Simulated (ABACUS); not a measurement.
# Energy of TaRu along an even scaling of the cell

System: TaRu (Pm-3m, 2 atoms in the cell).
Method: Kohn-Sham DFT of a periodic cell, PBE, PseudoDojo NC SR 0.4.1 PBE standard, no spin polarisation (ABACUS 3.10.1).

The 7 runs differ only in the geometry, by an even scaling of the cell at fixed fractional positions. The structure derives from an entry of the Crystallography Open Database.

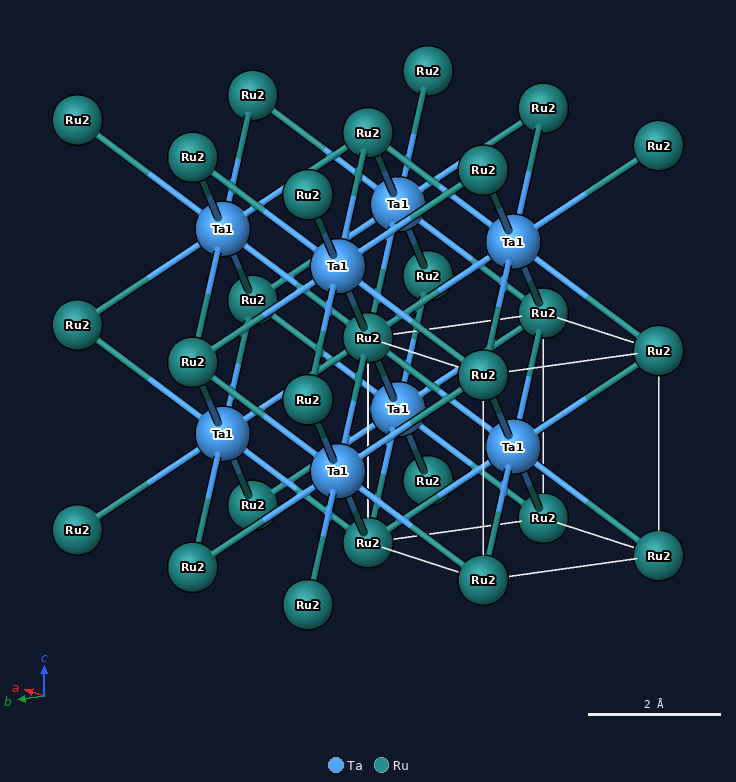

Figure 1. The structure of run 4 (ball-and-stick view of the cell of the calculation, repeated 2 × 2 × 2, seen at an oblique angle; atoms are numbered from 1 in the order of the input).

### The input of run 4
```
INPUT_PARAMETERS
suffix              TaRu
calculation         scf
basis_type          pw
pseudo_dir          ./
symmetry            1
dft_functional      pbe
ecutwfc             84
pseudo_rcut         10
nspin               1
nbands              19
ks_solver           dav
smearing_method     fd
smearing_sigma      0.00367493
scf_thr             1e-08
scf_nmax            100
mixing_type         broyden
mixing_beta         0.7
cal_force           1
cal_stress          1
kpar                4
```

### File STRU of run 4
```
ATOMIC_SPECIES
Ta 180.9479 Ta.upf
Ru 101.0700 Ru.upf

LATTICE_CONSTANT
1.8897261246

LATTICE_VECTORS
3.1870000000 0.0000000000 0.0000000000
0.0000000000 3.1870000000 0.0000000000
0.0000000000 0.0000000000 3.1870000000

ATOMIC_POSITIONS
Direct

Ta
0.0
1
0.5000000000 0.5000000000 0.5000000000 1 1 1

Ru
0.0
1
0.0000000000 0.0000000000 0.0000000000 1 1 1
```

### File KPT of run 4
```
K_POINTS
0
Gamma
8 8 8 0 0 0
```

Command:
```bash
OMP_NUM_THREADS=1 mpirun -np 4 abacus > log
```

Run 3 differs from it as follows:
```diff
-3.1870000000 0.0000000000 0.0000000000
-0.0000000000 3.1870000000 0.0000000000
-0.0000000000 0.0000000000 3.1870000000
+3.1656100938 0.0000000000 0.0000000000
+0.0000000000 3.1656100938 0.0000000000
+0.0000000000 0.0000000000 3.1656100938
```

### Results, with one run withheld

```csv
run,volume per atom (Å³),"free energy per atom, from the lowest run given (meV)",pressure (GPa)
1,15.214,33.21,14.40
2,15.538,10.51,8.13
3,15.861,?,?
4,16.185,0.00,−2.59
5,16.509,9.84,−7.14
6,16.833,28.38,−11.20
7,17.156,54.73,−14.86
```

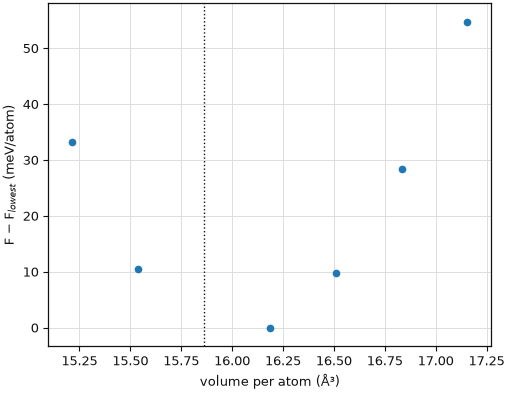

Figure 2. Free energy per atom of the runs given; the dotted line marks run 3.

Fit the runs given and predict run 3.

A cubic polynomial in V^(−2/3) (the Birch–Murnaghan form), fitted to the 6 runs given, misses them by at most 0.02 meV per atom. With x = V^(−2/3) − 0.15610 Å⁻², it reads F = 0.49902 − 2895 x + 1.1346e+06 x² + 1.0311e+06 x³ (meV per atom). At run 3 it gives −0.12 meV per atom, and the run itself gives −0.14. The slope of the fit gives a pressure −dF/dV of 2.52 GPa there, and the run prints 2.49 GPa. The fit has its minimum at 16.018 Å³ per atom, where V d²F/dV² gives 251 GPa: the bulk modulus at this level, since symmetry fixes the shape and the positions.

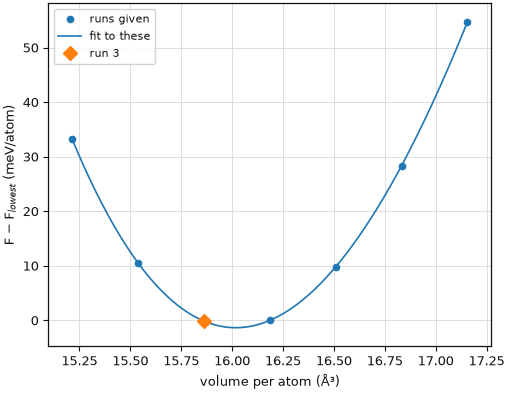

Figure 3. The fit and the withheld run.

### Some lines of the output (run 3)
```
[...]
                             Volume (A^3) = 31.7228
 E_Fermi        1.6482940002         22.4261903826
 E_Fermi        1.5420921658         20.9812402963
 E_Fermi        1.5928231958         21.6714713701
 E_Fermi        1.5857512292         21.5752523272
 E_Fermi        1.5857172930         21.5747906021
 E_Fermi        1.5857798914         21.5756422969
 E_Fermi        1.5858547408         21.5766606752
 E_KS(sigma->0) -332.4103941589      -4522.6754349864
 E_Fermi        1.5858342270         21.5763815701
 final etot is -4522.688643 eV
 EFERMI = 21.57638157 eV
 TOTAL-PRESSURE: 24.925022 KBAR
 !FINAL_ETOT_IS -4522.6886430220147304 eV
```

Notes: Spin–orbit coupling is left out, which matters for Ta.

Run times: 7 timed runs behind this (PBE equation of state; inputs of 2 atoms) took 8.7 to 10 s of wall time each (median 9.9 s), on 4 MPI ranks of Intel Xeon Platinum 8259CL (Skylake/Cascade Lake). The hosts were shared, so the times are rough.
